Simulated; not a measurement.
A series of calculations on Ta2Si

Part 1: Relaxation

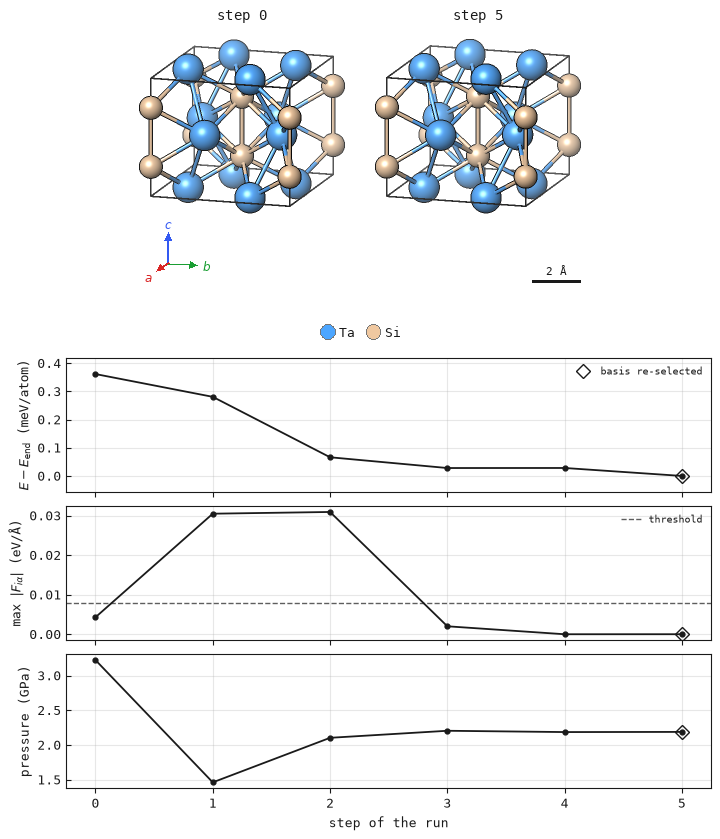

First and last geometry of a relaxation of a crystal of Ta₂Si (set up in I4/mcm), with the history of the run. Style: ball-and-stick. Shown: the cell of the calculation, slightly off an axis.

Case: biaxial strain in the a-b plane of -1.0 %; c and atoms relaxed.

All numbers below come from an electronic-structure code, DFT PBE, scalar-relativistic, plane waves, PAW. Set-up: plane-wave cutoff 420 eV; k-point mesh 6 × 6 × 8; occupations gaussian; smearing width 0.1 eV; no spin polarisation; cell relaxed at fixed a, b, gamma; force threshold 0.008 eV/Å; at most 40 steps.

**Did the run converge, and what did it change?**

It converged. No atom moves by more than 0.005 Å relative to the cell. The volume changes by +0.5 %, with a = b unchanged at 6.131 Å, c 5.113 → 5.137 Å (+0.5 %). Near-neighbour distances that change, for instance: Si–Si 2.557 → 2.569 Å, Ta–Ta 2.966 → 2.976 Å, Ta–Ta 3.247 → 3.257 Å. The space group stays I4/mcm (No. 140). After 4 accepted moves (5 points after the start) the energy has fallen by 0.4 meV per atom. Largest force component: 0.0043 eV/Å at the start, under 0.0001 eV/Å at the end. Pressure: 3.22 GPa at the start and 2.19 GPa at the end. The SCF was repeated once at an unchanged geometry on a basis and grid sized afresh for the cell, which shifted the energy by less than 0.05 meV per atom at most.

Part 2: Relaxation

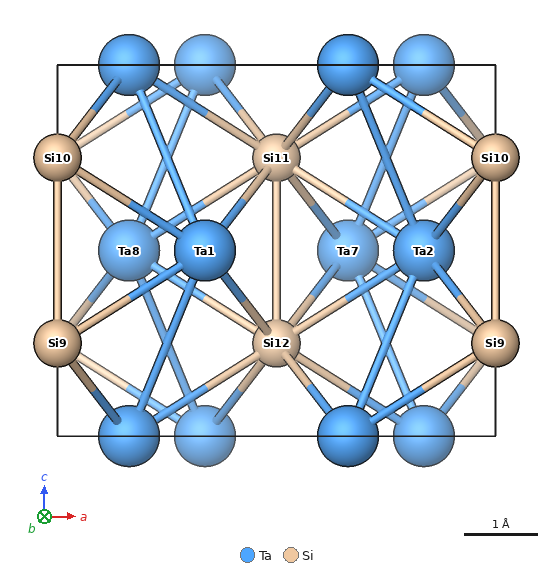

Starting structure of a crystal of Ta2Si (set up in I4/mcm). The picture is a ball-and-stick view of the cell of the calculation, seen along the b axis.

Case: biaxial strain in the a-b plane of -2.0 %; c and atoms relaxed.

Computed with DFT PBE, scalar-relativistic, plane waves, PAW.

Input file:
```yaml
crystal:
  lattice:
    - [6.0688063431, 0.0, 0.0]
    - [0.0, 6.0688063431, 0.0]
    - [0.0, 0.0, 5.1435012488]
  atoms:
    - { symbol: Ta, position: [0.3366377639, 0.1633622361, 0.5] }
    - { symbol: Ta, position: [0.8366377639, 0.3366377639, 0.5] }
    - { symbol: Ta, position: [0.1633622361, 0.3366377639, 0.0] }
    - { symbol: Ta, position: [0.6633622361, 0.1633622361, 0.0] }
    - { symbol: Ta, position: [0.8366377639, 0.6633622361, 0.0] }
    - { symbol: Ta, position: [0.3366377639, 0.8366377639, 0.0] }
    - { symbol: Ta, position: [0.6633622361, 0.8366377639, 0.5] }
    - { symbol: Ta, position: [0.1633622361, 0.6633622361, 0.5] }
    - { symbol: Si, position: [0.0, 0.0, 0.25] }
    - { symbol: Si, position: [0.0, 0.0, 0.75] }
    - { symbol: Si, position: [0.5, 0.5, 0.75] }
    - { symbol: Si, position: [0.5, 0.5, 0.25] }
basis:
  ecutwfc: 420
kpoints:
  mp_grid: { grid: [6, 6, 8] }
hamiltonian:
  xc: pbe
scf:
  occupations: { method: gaussian, width: 0.1 }
output:
  forces: true
  stress: true
  eigenvalues: true
relax:
  adjacent_minimum: "off"
  f_tol: 0.008
  max_steps: 40
  cell: { stress_tol: 0.015, fix: [a, b, gamma] }
```

Command:
```bash
dft run input.yaml --threads 1 --pin off --max-ram 2560MiB --backend cpu --events-out ev --progress --plain --runs-dir out
```

> Predict the outcome.

The atoms keep their places relative to the cell (all moves are under 0.005 Å). The volume changes by +0.9 %, with a = b unchanged at 6.069 Å, c 5.144 → 5.190 Å (+0.9 %). Among the contacts that change: Si11–Si12 2.572 → 2.595 Å, Ta1–Ta3 2.971 → 2.991 Å, Ta1–Ta4 3.247 → 3.266 Å, Ta1–Si10 2.610 → 2.615 Å. The space group stays I4/mcm (No. 140). The energy falls by 16.0 meV per cell of the calculation in 4 accepted moves (5 points after the start). The largest force component goes from 0.014 to under 0.0001 eV/Å. Pressure: 6.77 GPa at the start and 4.74 GPa at the end. At 1 point the geometry stayed and the basis and grid were re-selected for the new cell (energy shift of 0.7 meV per cell of the calculation at most each time). Cost: 4.5 min on 1 thread of AMD EPYC 7R43 64-Core Processor (Zen 3), with other jobs on the host, peak memory 0.82 GiB.

History of the run:

| step | E − E(0), meV/atom | largest force component, eV/Å | pressure, GPa | volume, Å³/atom | note |
| --- | --- | --- | --- | --- | --- |
| 0 | 0.00 | 0.0143 | 6.77 | 15.786 |  |
| 1 | -0.37 | 0.0483 | 3.28 | 16.042 |  |
| 2 | -1.19 | 0.0469 | 4.62 | 15.936 |  |
| 3 | -1.27 | 0.0058 | 4.78 | 15.927 |  |
| 4 | -1.27 | 0.0000 | 4.73 | 15.930 |  |
| 5 | -1.33 | 0.0000 | 4.74 | 15.930 | same geometry, new basis |

After the run, drawn alike:

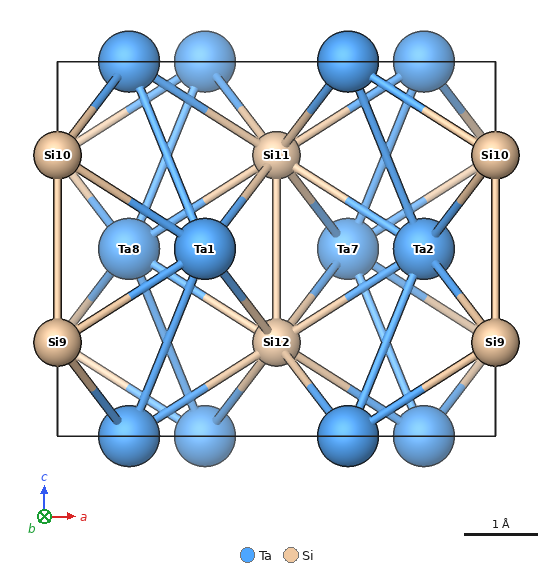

Part 3: A change

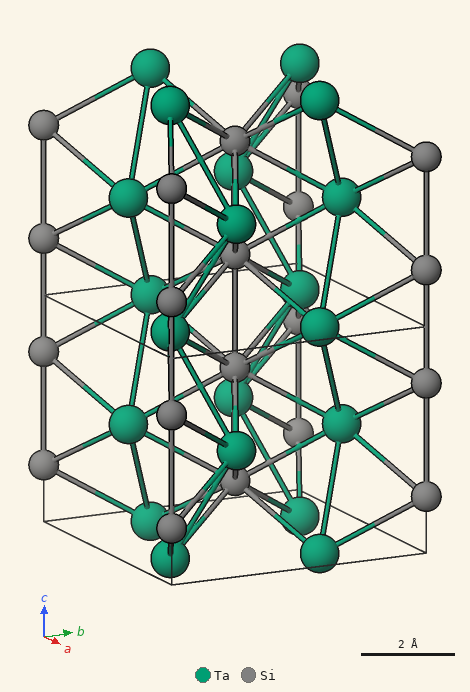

This is solid Ta2Si (set up in I4/mcm). A ball-and-stick model of the cell of the calculation, repeated 1 × 1 × 2 with one cell outlined, seen from a free direction.

Theory: DFT PBE, scalar-relativistic, plane waves, PAW. Set-up: plane-wave cutoff 420 eV; k-point mesh 6 × 6 × 8; occupations gaussian; smearing width 0.1 eV; no spin polarisation.

Now this is done to it. Biaxial strain in the a–b plane, −2.0 %, is applied. The c axis and the atoms are relaxed.

**What is the effect?**

The drawn cell changes as follows: a = b 6.193 → 6.069 Å (−2.0 %), c 5.083 → 5.190 Å (+2.1 %); the volume changes by −1.9 %. No atom moves by more than 0.005 Å relative to the cell. Some distances before and after: Ta–Ta 2.861 → 2.805 Å, Si–Si 2.541 → 2.595 Å, Ta–Ta 2.960 → 2.991 Å, Si–Ta 2.643 → 2.615 Å. The space group stays I4/mcm (No. 140). The energy rises by 13.3 meV per atom. Pressure: 0.0 GPa before, 4.7 GPa after. The principal stresses (compression positive) are 0.0 GPa along c and 7.1 GPa across it.

Drawn alike, the variant:

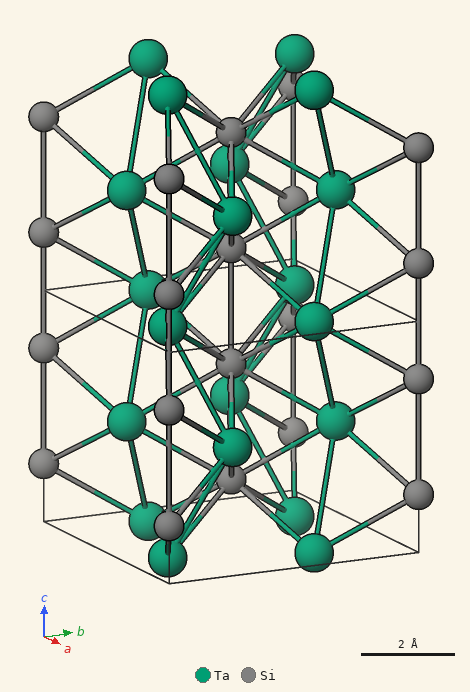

Part 4: Series

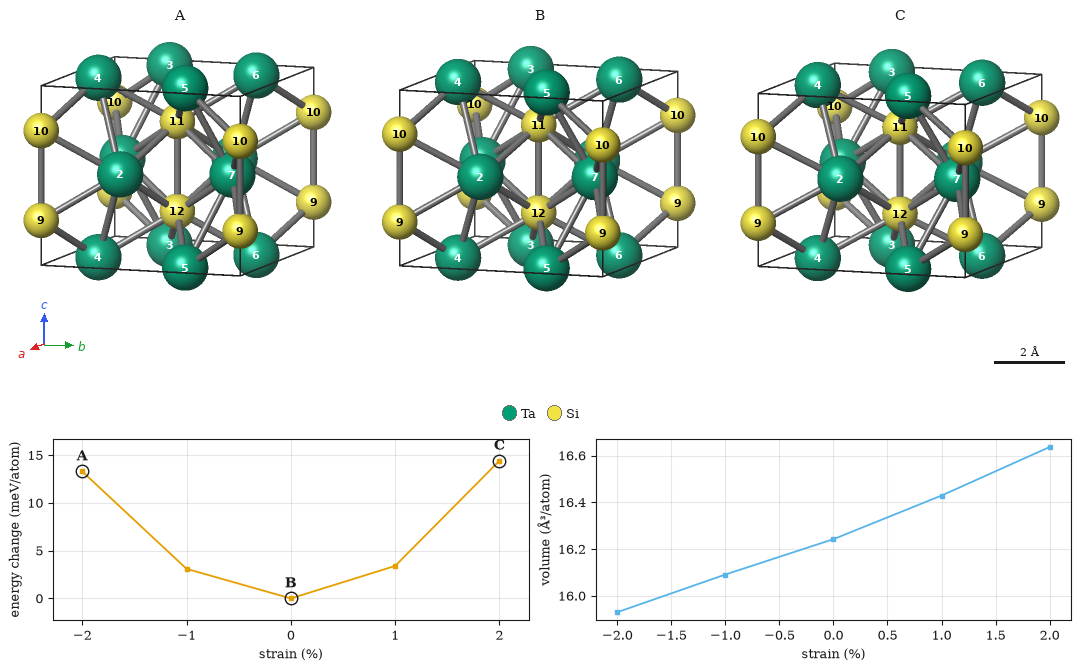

Members of a series of calculations on a crystal of Ta₂Si (set up in I4/mcm), marked on the first curve. Style: ball-and-stick. Shown: the cell of the calculation, slightly off an axis.

Level of theory: DFT PBE, scalar-relativistic, plane waves, PAW. (plane-wave cutoff 420 eV; k-point mesh 6 × 6 × 8; occupations gaussian; smearing width 0.1 eV; no spin polarisation)

**Describe the series.**

Biaxial strain in the a–b plane, c and atoms relaxed. A (strain −2.0 %): energy change 13.3 meV/atom, volume 15.93 Å³ per atom. B (strain 0.0 %): energy change 0.0 meV/atom, volume 16.24 Å³ per atom. C (strain 2.0 %): energy change 14.4 meV/atom, volume 16.64 Å³ per atom. The rest compares A with C. Cell: a = b 6.069 → 6.317 Å (+4.1 %), c 5.190 → 5.004 Å (−3.6 %). Volume +4.4 %. Some distances before and after: Ta–Ta 2.805 → 2.921 Å, Si–Si 2.595 → 2.502 Å, Si–Ta 2.615 → 2.674 Å.
